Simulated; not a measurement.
# TiTe (P6_3/mmc) in the unnamed code: band structure with HSE06

Aim: the band structure of TiTe with HSE06.

Program: the unnamed code. These are calculated values, not measurements. Logs are shortened: lines on timing, memory, paths and dates and some standing lists are left out, and cuts for length are marked.

**1. The structure**

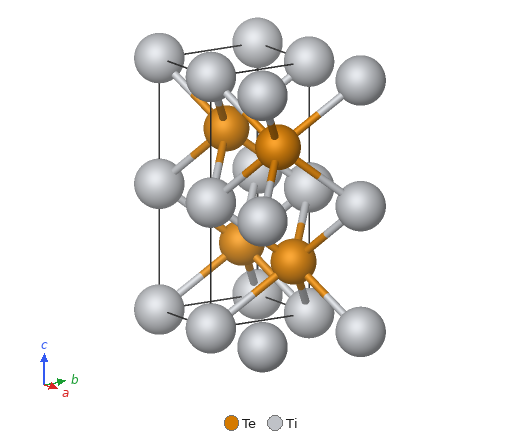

The structure, seen slightly off an axis (tellurium orange, titanium light grey).

**2. Band structure, HSE06**

Contents of input:

```
crystal:
  lattice:
    - [3.842, 0.0, 0.0]
    - [-1.921, 3.3272696013, 0.0]
    - [0.0, 0.0, 6.403]
  atoms:
    - { symbol: Te, position: [0.6666666667, 0.3333333333, 0.75] }
    - { symbol: Te, position: [0.3333333333, 0.6666666667, 0.25] }
    - { symbol: Ti, position: [0.0, 0.0, 0.5] }
    - { symbol: Ti, position: [0.0, 0.0, 0.0] }
hamiltonian:
  xc: hse06
  pseudopotentials: { kind: paw }
kpoints:
  mp_grid: { grid: [6, 6, 4] }
  band_path:
    path:
      - [[0.0, 0.0, 0.0], [0.5, 0.0, 0.0], [0.3333333333, 0.3333333333, 0.0], [0.0, 0.0, 0.0], [0.0, 0.0, 0.5], [0.5, 0.0, 0.5], [0.3333333333, 0.3333333333, 0.5], [0.0, 0.0, 0.5]]
      - [[0.5, 0.0, 0.5], [0.5, 0.0, 0.0]]
      - [[0.3333333333, 0.3333333333, 0.0], [0.3333333333, 0.3333333333, 0.5]]
    npoints: 4
scf:
  occupations: { method: fermi_dirac, width: 0.05 }
  n_extra_bands: 10
output:
  forces: true
  stress: true
  eigenvalues: true
  fatbands: false
```

Potentials or basis: unnamed-code PAW.

What it wrote:

```text
Warning: output.stress: scf.convergence.dr2_threshold = 1e-7 eV (the SCF's general default) is looser than the 4e-10 eV advised for a printed stress (1e-10 eV for each atom of the cell: 4). What an SCF threshold leaves in a stress goes as its square root, and in the free energy as the threshold itself, and one threshold admits the most on a small cell: of the crystals measured, under no hybrid functional and no lock of the moments, on runs that ended without the residual-converged pass, on stresses that held no estimate of that error, the worst erred by over 100 MPa in a component at 1e-7 eV an atom and by under 5 at 1e-10. Set scf.convergence.dr2_threshold to 4e-10 eV or tighter. The threshold is an SCF's pass mark: one that does not reach it within its budget of iterations ends unconverged, or closes short of it on a stop that the run arms, and scf.convergence.dr2_threshold's page says what that costs each kind of run
Warning: output.stress: scf.exx.energy_threshold = 1e-6 eV is looser than the 4e-8 eV advised for a stress under a hybrid functional (1e-8 eV for each atom of the cell: 4). Every SCF of the exchange loop can meet its threshold on dr2 while the loop round them stops early: no threshold on dr2 bounds what that leaves in the stress. Set scf.exx.energy_threshold to 4e-8 eV or tighter. The threshold is the loop's pass mark: a loop that does not reach it within its budget of cycles ends unconverged, and scf.exx.energy_threshold's page has the law
scf.n_extra_bands = 10 over 28 filled bands (N_el = 56.0): the run solves 38 bands
GPUs: using 1 of 1 available (devices: 1).
Engine: dft, x86_64-unknown-linux-gnu
Pseudopotentials: kind: paw
Pseudopotential: Te, paw, valence charge 16, recommended cutoff 420 eV (normal), Te.paw
Pseudopotential: Ti, paw, valence charge 12, recommended cutoff 420 eV (normal), Ti.paw
Functional definition: HSE06
  parameter a = 0.25
  parameter omega = 0.11/bohr
  exchange = pbe_x - a*pbe_x_sr(omega) + a*exact_x_sr(omega)
  correlation = pbe_c
device memory: the entry about to start is reckoned to put 1.1 GiB on a device that reports 49.6 GiB free (of which the cap on the GPU budget leaves the run 18.0 GiB)
GPU FFT provider: cuFFT
GPU libraries: cuBLAS 13.8.2, cuFFT 12.4.0, cuSOLVER 12.3.4
Crystal: 4 atoms, lattice volume = 81.852 Å³
Basis set: ecut = 420 eV, 1617 PW (Γ), exchange–correlation on 54×54×90 points (8 copies of the dense FFT grid, shifted against one another)
Bands: 38, of which v1, the nominal top of the filled ones, is band 28 counted from 1 (27 counted from 0)
Symmetry: 24 space group operations
Space group: P63/mmc (ITA 194), of the structure as read, at distance tolerance 4.3e-5 Å
k-points: 21 of 144
Non-local potential: Te, projectors of the file, l = 0: 2, l = 1: 2, l = 2: 2, l = 3: 2
Non-local potential: Ti, projectors of the file, l = 0: 3, l = 1: 2, l = 2: 3, l = 3: 1
PAW form: soft (Blöchl's): semilocal exchange-correlation on the pseudo side does not see the compensation charge
PAW frozen core: Te, regenerated for the run's functional, and the local potential with it (the file was generated under x = pbe(κ = 0.804, μ = 0.2195149727645171), c = pbe(β = 0.06672455060314922))
PAW frozen core: Ti, regenerated for the run's functional, and the local potential with it (the file was generated under x = pbe(κ = 0.804, μ = 0.2195149727645171), c = pbe(β = 0.06672455060314922))
PAW one-centre angular grid: Te, 590 points (default); XC on 64 Gauss nodes
PAW one-centre angular grid: Ti, 590 points (default); XC on 64 Gauss nodes
Initial density: superposition of atomic densities (neutral atoms: chi_scale 0, normalization atom), corrected by the library's trained network
Initial wavefunctions: pseudopotential atomic-orbital guess
GPU buffer pool allocated for 32805 grid points (all kernels)
GPU transforms: local potential and band sums: pruned to the plane-wave sphere, on 25×25×45
Functional: x = pbe(κ = 0.804, μ = 0.2195149727645171), c = pbe(β = 0.06672455060314922), warm-up for x = pbe(κ = 0.804, μ = 0.2195149727645171) + 0.25 (exact − pbe) at short range (hse, ω = 0.20786987370883472 Å⁻¹), c = pbe(β = 0.06672455060314922); HSE06 as pw.x's `hse` composes it (authors' and Libxc's form: `xc: wpbeh`)
SCF iter   1: F=—  HF=-18961.357891 eV  |F-HF|=—  |Δ(HF+E_count)|=         —  Δρ=2.46e-3  dr2=3.13e-3  ethr=1.77e-3  ⟨swp⟩=6.8  Hψ=3185  notcnv=0
preconditioner: auto → Kerker (q_TF=auto, 2.561 Å⁻¹)  [metal: Δε(μ)=0.055 eV  Ē_g=7.490 eV  σ=0.050 eV  W_gap=0.26  n_scr=22 (ndim 8)  ℏωp=18.4 eV  f_vac=0.000  D(μ)=5.14/eV (n_scr^D=42)]
SCF iter   2: F=—  HF=-18961.358640 eV  |F-HF|=—  |Δ(HF+E_count)|=   7.49e-4  Δρ=1.34e-3  dr2=1.12e-3  ethr=5.58e-6  ⟨swp⟩=3.4  Hψ=1985  notcnv=0  defer=2
iter 3 solved again at ethr=8.37e-8 eV; its pass at ethr=2.00e-6 eV (dr2=4.69e-5 eV) is discarded
SCF iter   3: F=—  HF=-18961.358745 eV  |F-HF|=—  |Δ(HF+E_count)|=   1.04e-4  Δρ=2.12e-4  dr2=4.34e-5  ethr=8.37e-8  ⟨swp⟩=3.6  Hψ=3133  notcnv=0  defer=1
SCF iter   4: F=—  HF=-18961.358746 eV  |F-HF|=—  |Δ(HF+E_count)|=   1.09e-6  Δρ=6.03e-5  dr2=5.03e-6  ethr=7.75e-8  ⟨swp⟩=3.1  Hψ=1510  notcnv=0  defer=1
SCF iter   5: F=—  HF=-18961.358745 eV  |F-HF|=—  |Δ(HF+E_count)|=   2.22e-7  Δρ=2.08e-5  dr2=5.69e-7  ethr=8.98e-9  ⟨swp⟩=4.0  Hψ=1741  notcnv=0  defer=1
SCF iter   6: F=—  HF=-18961.358745 eV  |F-HF|=—  |Δ(HF+E_count)|=   6.08e-8  Δρ=6.43e-6  dr2=4.94e-8  ethr=1.02e-9  ⟨swp⟩=3.9  Hψ=1757  notcnv=0  defer=1
[... 28 lines left out ...]
GPU FFT provider: cuFFT
GPU libraries: cuBLAS 13.8.2, cuFFT 12.4.0, cuSOLVER 12.3.4
GPU buffer pool allocated for 32805 grid points (all kernels)
GPU transforms: local potential and band sums: pruned to the plane-wave sphere, on 25×25×45
Exchange kernel: α = 0.2500, screened, ω = 0.2079 Å⁻¹, Wigner–Seitz truncation, v(0) = 1046.6428 eV·Å³, q-mesh 6×6×4, nearest image of the exchange supercell L = 23.05 Å, pair-density grid 18×18×30, without the augmentation charges, whose exchange is taken in its separable form by FFT convolution over the k-point mesh (sized by the pseudopotential files, 24×24×45 at the most), smooth part of the exact exchange by density-matrix convolution in up to 5.03 GiB of GPU memory as planned if the GPU has room (build and FFT work areas not counted)
Frozen-core exchange: fock
SCF iter   1: F=—  HF=-18968.926423 eV  |F-HF|=—  |Δ(HF+E_count)|=         —  Δρ=7.32e-5  dr2=4.08e-6  ethr=1.72e-6  ⟨swp⟩=3.9  Hψ=1765  notcnv=0
preconditioner: auto → Kerker (q_TF=auto, 2.561 Å⁻¹)  [metal: Δε(μ)=0.034 eV  Ē_g=8.655 eV  σ=0.050 eV  W_gap=0.17  n_scr=22 (ndim 8)  ℏωp=18.4 eV  f_vac=0.000  D(μ)=4.65/eV (n_scr^D=36)]
SCF iter   2: F=—  HF=-18968.926429 eV  |F-HF|=—  |Δ(HF+E_count)|=   5.45e-6  Δρ=4.75e-5  dr2=1.77e-6  ethr=6.71e-9  ⟨swp⟩=4.3  Hψ=2076  notcnv=0  defer=2
SCF iter   3: F=—  HF=-18968.926428 eV  |F-HF|=—  |Δ(HF+E_count)|=   1.82e-7  Δρ=2.68e-5  dr2=7.81e-7  ethr=3.05e-9  ⟨swp⟩=4.2  Hψ=1824  notcnv=0  defer=2
SCF iter   4: F=—  HF=-18968.926428 eV  |F-HF|=—  |Δ(HF+E_count)|=   2.71e-7  Δρ=9.08e-6  dr2=8.95e-8  ethr=1.36e-9  ⟨swp⟩=4.1  Hψ=1686  notcnv=0  defer=2
SCF iter   5: F=—  HF=-18968.926428 eV  |F-HF|=—  |Δ(HF+E_count)|=   3.56e-8  Δρ=4.07e-6  dr2=1.32e-8  ethr=1.55e-10  ⟨swp⟩=4.9  Hψ=2069  notcnv=0  defer=3
SCF iter   6: F=-18968.926428 eV  HF=-18968.926428 eV  |F-HF|=2.69e-9  |Δ(HF+E_count)|=   4.16e-9  Δρ=1.96e-6  dr2=3.41e-9  ethr=2.28e-11  ⟨swp⟩=4.3  Hψ=1625  notcnv=0  defer=11
SCF 3 converged in 6 iterations: F = -18968.926428 eV  dr2 = 3.41e-9
  Residual-converged pass: ⟨swp⟩=3.0  Hψ=1597  notcnv=0  max |occ|·‖R‖ = 2.3e-6 eV (tolerance 2.4e-6 eV)  dr2=3.38e-9  dr2_onsite=3.22e-10  max |Δocc| = 1.3e-11
hybrid outer 2: dexx = +3.129e-6 eV, tail = 4.65e-8 eV, Δε = 4.80e-3 eV (about 1.80e-4 eV left of the loop's levels)
device memory: the entry about to start is reckoned to put 0.7 GiB on a device that reports 45.4 GiB free (of which the cap on the GPU budget leaves the run 18.0 GiB)
NSCF: frozen V_eff on 39 k-points, pencils in batches of 32, up to order 168
hybrid SCF converged: 2 outer / 14 inner (+8 warm-up), last move |dexx| = 3.13e-6 eV, tail = 4.65e-8 eV
Stability not checked: this state was not tested for a lower state beside it, because the functional holds exact exchange (a hybrid, or Hartree-Fock), whose exchange loop this test does not read (fock_operator; see scf.lower_state_search)
Free energy (F): -18968.926425 eV
Frozen-core exchange: fock
Harris-Foulkes:  -18968.926425 eV  (|F-HF|=2.69e-9)
Internal energy: -18968.890298 eV  (E = F + TS)
E sigma→0 (E₀):  -18968.908361 eV
Entropy (-TS):   -0.036127 eV (-9.032 meV/atom)
Fermi energy:    14.770181 eV
--- Per-component energies (eV) ---
  E_band       = -800.901675
  E_kinetic    = 914.654027
  E_local      = -3550.954294  (includes V_loc(G=0)·N_el)
  E_nonlocal   = -607.039083
  E_hartree    = 2062.489581
  E_xc         = -361.374468
  E_vxc        = -367.708345  (∫ρ·V_xc dr)
  E_exx        = -170.003912  (= α·E_x^exact, valence–valence)
  E_paw        = -11347.027898  (= ΣΔE_a)
  E_vpaw       = -974.826385  (= ΣTr[D̂ρ^β])
  E_aug_tail   = -0.000186  (compensation charges beyond the density's cutoff)
  E_ewald      = -5908.928768
  E_core_change = -0.705295  (= ΣΔE_core)
  E_smearing   = -0.036127  (= −TS)
  E_closure    = -0.000001  (closes the sum)
  Σ components = -18968.926425   (vs F -18968.926425, Δ=3.64e-12)
--- Forces (eV/Å), atoms counted from 1 ---
  atom   1  Te    -0.00000000    -0.00000000    -0.00000000
  atom   2  Te    -0.00000000     0.00000000     0.00000000
  atom   3  Ti    -0.00000000     0.00000000    -0.00000000
  atom   4  Ti     0.00000000     0.00000000    -0.00000000
  max |Σ_I F_I| component: 6.94e-18 eV/Å
--- Stress (GPa, compression-positive) ---
        2.250260      -0.000000       0.000000
        0.000000       2.250260       0.000000
        0.000000       0.000000       9.580839
  P = ⅓ Tr σ = 4.6938 GPa (46.938 kbar)
--- Band table (eV; the first three rows and the last of 21) ---
  k-point 0: bands = ["-47.5906", "-47.5749", "-25.8301", "-25.8301", "-25.8283", "-25.8283", "-25.8160", "-25.8160", "-25.8082", "-25.8082", "-25.8074", "-25.8059", "-22.3249", "-22.3087", "-22.3087", "-22.2831", "-22.2831", "-22.1287", "-1.0281", "0.9719", "6.4726", "10.3473", "10.3473", "12.7387", "13.2872", "13.5119", "13.5119", "14.0184", "14.0184", "14.4032", "14.4032", "15.9823", "15.9823", "17.6626", "17.9329", "19.6026", "19.6026", "19.7835"]
  k-point 1: bands = ["-47.5883", "-47.5772", "-25.8306", "-25.8306", "-25.8297", "-25.8297", "-25.8138", "-25.8138", "-25.8086", "-25.8086", "-25.8072", "-25.8061", "-22.3049", "-22.3049", "-22.2969", "-22.2868", "-22.2868", "-22.1582", "-0.8152", "0.5484", "7.2758", "10.5910", "10.5910", "11.2848", "12.4300", "12.4300", "14.0507", "14.1951", "14.1951", "15.0731", "15.0731", "16.3006", "16.3006", "16.4991", "18.8505", "19.0993", "19.0993", "20.6661"]
  k-point 2: bands = ["-47.5828", "-47.5828", "-25.8309", "-25.8309", "-25.8309", "-25.8309", "-25.8104", "-25.8104", "-25.8104", "-25.8104", "-25.8066", "-25.8066", "-22.2958", "-22.2958", "-22.2958", "-22.2958", "-22.2284", "-22.2284", "-0.2243", "-0.2243", "9.1342", "9.1342", "11.3059", "11.3059", "11.3059", "11.3059", "14.6654", "14.6654", "14.6654", "14.6654", "15.1459", "15.1459", "17.7875", "17.7875", "17.7875", "17.7875", "19.9317", "19.9317"]
  k-point 20: bands = ["-47.5784", "-47.5784", "-25.8365", "-25.8365", "-25.8313", "-25.8313", "-25.8054", "-25.8054", "-25.8027", "-25.8027", "-25.8000", "-25.8000", "-22.3484", "-22.3484", "-22.3382", "-22.3382", "-22.2026", "-22.2026", "1.2442", "1.2442", "7.8950", "7.8950", "8.5163", "8.5163", "10.2873", "10.2873", "14.3251", "14.3251", "15.4143", "15.4143", "16.3846", "16.3846", "16.5398", "16.5398", "19.0220", "19.0220", "19.8421", "19.8421"]
```

It took 2.1 min on 1 × NVIDIA H100 80GB HBM3 with 2 threads of AMD EPYC 7R13 (Zen 3), shared host; peak memory 3 GiB.

What came out:

| Quantity | Value |
| --- | --- |
| Free energy | -18968.9264 eV |
| Pressure | 4.7 GPa |
| Band gap on the k mesh | none (metal or under the smearing width) |

Levels at the corners of the path, in eV from the Fermi level:
| point | band 25 | band 26 | band 27 | band 28 | band 29 | band 30 | band 31 | band 32 |
| --- | --- | --- | --- | --- | --- | --- | --- | --- |
| Γ | -1.48 | -1.26 | -1.26 | -0.75 | -0.75 | -0.37 | -0.37 | 1.21 |
| M | -4.58 | -3.71 | -2.36 | -0.17 | 0.91 | 1.05 | 1.17 | 1.49 |
| K | -5.18 | -4.86 | -0.12 | 0.49 | 0.49 | 0.68 | 0.68 | 1.14 |
| Γ | -1.48 | -1.26 | -1.26 | -0.75 | -0.75 | -0.37 | -0.37 | 1.21 |
| A | -3.46 | -3.46 | -0.10 | -0.10 | -0.10 | -0.10 | 0.38 | 0.38 |
| L | -4.18 | -4.18 | -1.23 | -1.23 | 1.24 | 1.24 | 1.48 | 1.48 |
| H | -4.48 | -4.48 | -0.45 | -0.45 | 0.64 | 0.64 | 1.61 | 1.61 |
| A | -3.46 | -3.46 | -0.10 | -0.10 | -0.10 | -0.10 | 0.38 | 0.38 |
| L | -4.18 | -4.18 | -1.23 | -1.23 | 1.24 | 1.24 | 1.48 | 1.48 |
| M | -4.58 | -3.71 | -2.36 | -0.17 | 0.91 | 1.05 | 1.17 | 1.49 |
| K | -5.18 | -4.86 | -0.12 | 0.49 | 0.49 | 0.68 | 0.68 | 1.14 |
| H | -4.48 | -4.48 | -0.45 | -0.45 | 0.64 | 0.64 | 1.61 | 1.61 |

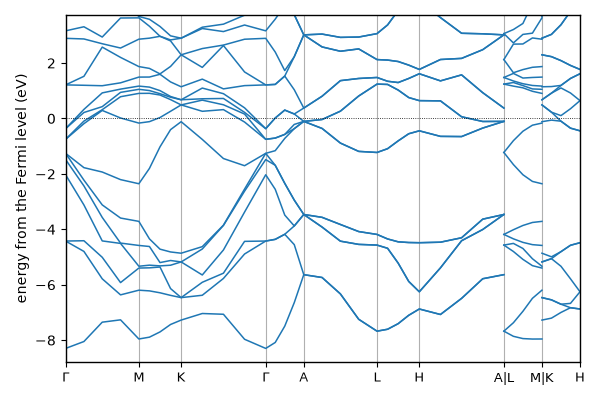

Bands along the path. Deeper bands lie below the picture.

Caveat: spin-orbit coupling is left out, which moves the levels of the heavy elements; the thresholds are loose for stress.
